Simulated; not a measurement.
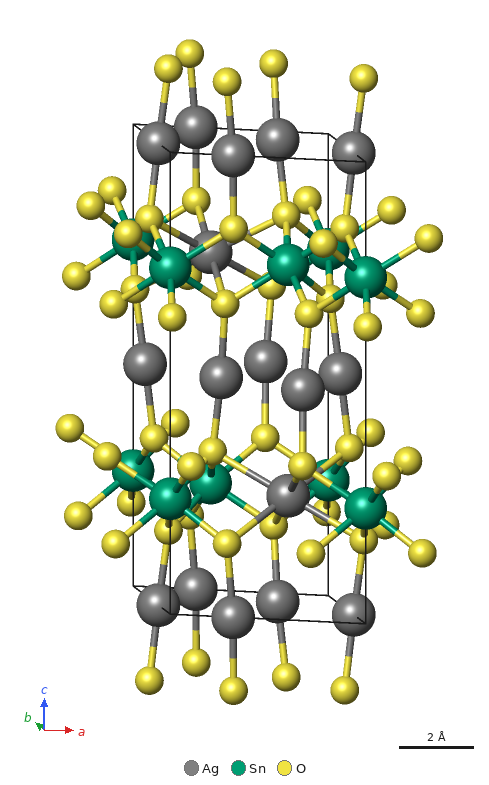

The structure above is drawn in ball-and-stick style and viewed slightly off an axis. The conventional unit cell is outlined; an atom on or near a face, edge or corner is repeated at each equivalent position. Some atoms of the next cells are drawn as well.

Size of the cell: a = 5.66 Å, b = 5.66 Å, c = 12.73 Å, α = 90.00°, β = 90.00°, γ = 120.00°.

The composition is Ag2SnO3.

To which atoms is each O bonded?

Answer. Two Ag and two Sn (about 2.1 to 2.5 Å to Ag, 2.1 Å to Sn).

Give the coordination environment of Sn.

Answer. Each Sn has six O in a distorted octahedral arrangement at about 2.1 Å. Not all metal-metal contacts are counted.

Describe the connectivity.

Answer. The bonds build a three-dimensional framework.

The model was built from a structure listed in the Materials Project. Earlier steps of the study may have refined or changed the cell and positions. An electronic-structure calculation with the program was run on it.

The run behind this (24 atoms in its input) took 5 min (wall time) on one thread of Arm Neoverse V1. The command was `dft run input.yaml --threads 1 --pin off --max-ram 2560MiB --backend cpu --events-out ev --progress --plain --runs-dir out`. The host was shared, and the program was a development build.
